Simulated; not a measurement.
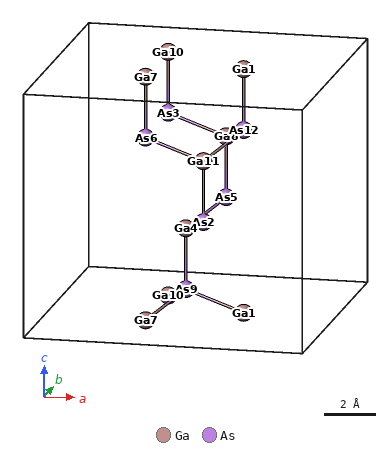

Starting structure of a wire of composition GaAs. A ball-and-stick model of the cell of the calculation, with the vacuum cut short, seen slightly off an axis.

Case: wire along [1 1 1], 12 atoms a period.

The calculation used DFT PBE, scalar-relativistic, plane waves, PAW.

Input file:
```yaml
crystal:
  lattice:
    - [12.5, 0.0, 0.0]
    - [0.0, 13.4, 0.0]
    - [0.0, 0.0, 9.9512979906]
  atoms:
    - { symbol: Ga, position: [0.6407326058, 0.5, 0.0], spin: 0.3 }
    - { symbol: As, position: [0.5469108686, 0.3484104331, 0.4166666667], spin: 0.3 }
    - { symbol: As, position: [0.3592673942, 0.6515895669, 0.75], spin: 0.3 }
    - { symbol: Ga, position: [0.4530891314, 0.5, 0.3333333333], spin: 0.3 }
    - { symbol: As, position: [0.5469108686, 0.6515895669, 0.4166666667], spin: 0.3 }
    - { symbol: As, position: [0.3592673942, 0.3484104331, 0.75], spin: 0.3 }
    - { symbol: Ga, position: [0.3592673942, 0.3484104331, 0.0], spin: 0.3 }
    - { symbol: Ga, position: [0.5469108686, 0.6515895669, 0.6666666667], spin: 0.3 }
    - { symbol: As, position: [0.4530891314, 0.5, 0.0833333333], spin: 0.3 }
    - { symbol: Ga, position: [0.3592673942, 0.6515895669, 0.0], spin: 0.3 }
    - { symbol: Ga, position: [0.5469108686, 0.3484104331, 0.6666666667], spin: 0.3 }
    - { symbol: As, position: [0.6407326058, 0.5, 0.75], spin: 0.3 }
basis:
  ecutwfc: 420
kpoints:
  mp_grid: { grid: [1, 1, 6] }
hamiltonian:
  xc: pbe
scf:
  occupations: { method: gaussian, width: 0.05 }
output:
  forces: true
  stress: true
  eigenvalues: true
  populations: true
  write_density: true
  write_potential: true
  elf: true
  volumetric_format: npy
magnetization:
  spin_polarized: true
relax:
  adjacent_minimum: "off"
  f_tol: 0.02
  max_steps: 45
  cell: { fix: [a, b, alpha, beta, gamma], stress_tol: 0.03 }
```

Command:
```bash
dft run input.yaml --threads 4 --pin off --max-ram 11264MiB --backend cpu --events-out ev --progress --plain --runs-dir out
```

> Where does the relaxation end?

Over 19 accepted moves (21 points after the start) the energy falls by 3.920 eV per cell of the calculation. The largest force component goes from 1 to 0.018 eV/Å. The line search rejected the trial step at point 17 of the run, counted from 0. At 1 point the geometry stayed and the basis and grid were re-selected for the new cell (energy shift of 0.8 meV per cell of the calculation at most each time). Ga4 moves most relative to the centre of the atoms: 1.08 Å. Largest moves by element: Ga 1.08 Å, As 1.03 Å. Along the periodic axis the drawn cell goes c 9.951 → 9.792 Å (−1.6 %). Some distances before and after: As3–As6 4.063 → 2.386 Å, As2–Ga4 2.488 → 2.385 Å, Ga4–As9 2.488 → 2.588 Å, As2–Ga11 2.488 → 2.399 Å. New near contacts form, among them: As3–As6 (4.06 → 2.39 Å). Among the angles between lasting bonds that change: As2–Ga4–As5 109.5° → 152.0°, Ga8–As12–Ga11 109.5° → 72.6°, Ga7–As6–Ga11 109.5° → 81.0°. The program noted that the starting moments weren't kept.

History of the run:

```json
{"step": "0", "E − E(0), meV/atom": "0.00", "largest force component, eV/Å": "0.9991", "note": ""}
{"step": "1", "E − E(0), meV/atom": "-76.62", "largest force component, eV/Å": "0.9550", "note": ""}
{"step": "2", "E − E(0), meV/atom": "-142.97", "largest force component, eV/Å": "0.7690", "note": ""}
{"step": "3", "E − E(0), meV/atom": "-181.56", "largest force component, eV/Å": "0.6048", "note": ""}
{"step": "4", "E − E(0), meV/atom": "-214.96", "largest force component, eV/Å": "0.5224", "note": ""}
{"step": "5", "E − E(0), meV/atom": "-247.21", "largest force component, eV/Å": "0.9131", "note": ""}
{"step": "6", "E − E(0), meV/atom": "-289.29", "largest force component, eV/Å": "1.1058", "note": ""}
{"step": "7", "E − E(0), meV/atom": "-304.93", "largest force component, eV/Å": "1.2408", "note": ""}
{"step": "8", "E − E(0), meV/atom": "-315.23", "largest force component, eV/Å": "0.2477", "note": ""}
{"step": "9", "E − E(0), meV/atom": "-319.00", "largest force component, eV/Å": "0.1548", "note": ""}
{"step": "10", "E − E(0), meV/atom": "-321.86", "largest force component, eV/Å": "0.1651", "note": ""}
{"step": "11", "E − E(0), meV/atom": "-322.60", "largest force component, eV/Å": "0.1010", "note": ""}
{"step": "12", "E − E(0), meV/atom": "-322.92", "largest force component, eV/Å": "0.0495", "note": ""}
{"step": "13", "E − E(0), meV/atom": "-324.21", "largest force component, eV/Å": "0.1535", "note": ""}
{"step": "14", "E − E(0), meV/atom": "-325.51", "largest force component, eV/Å": "0.1298", "note": ""}
{"step": "15", "E − E(0), meV/atom": "-325.58", "largest force component, eV/Å": "0.2747", "note": ""}
{"step": "16", "E − E(0), meV/atom": "-326.47", "largest force component, eV/Å": "0.0567", "note": ""}
{"step": "17", "E − E(0), meV/atom": "-325.92", "largest force component, eV/Å": "0.0703", "note": "rejected"}
{"step": "18", "E − E(0), meV/atom": "-326.69", "largest force component, eV/Å": "0.0261", "note": ""}
{"step": "19", "E − E(0), meV/atom": "-326.71", "largest force component, eV/Å": "0.0259", "note": ""}
{"step": "20", "E − E(0), meV/atom": "-326.74", "largest force component, eV/Å": "0.0177", "note": ""}
{"step": "21", "E − E(0), meV/atom": "-326.67", "largest force component, eV/Å": "0.0177", "note": "same geometry, new basis"}
```

After the run, drawn alike:

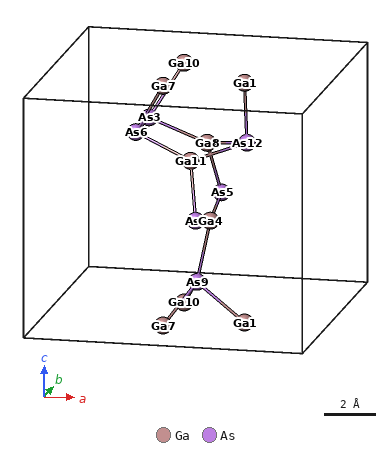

The PBE cell relaxation behind this (12 atoms in its input) took 7.9 min of wall time on 4 threads of AMD EPYC 9R45 (Zen 5), with a peak memory of 4.1 GiB. The host was shared, and the program was a development build.
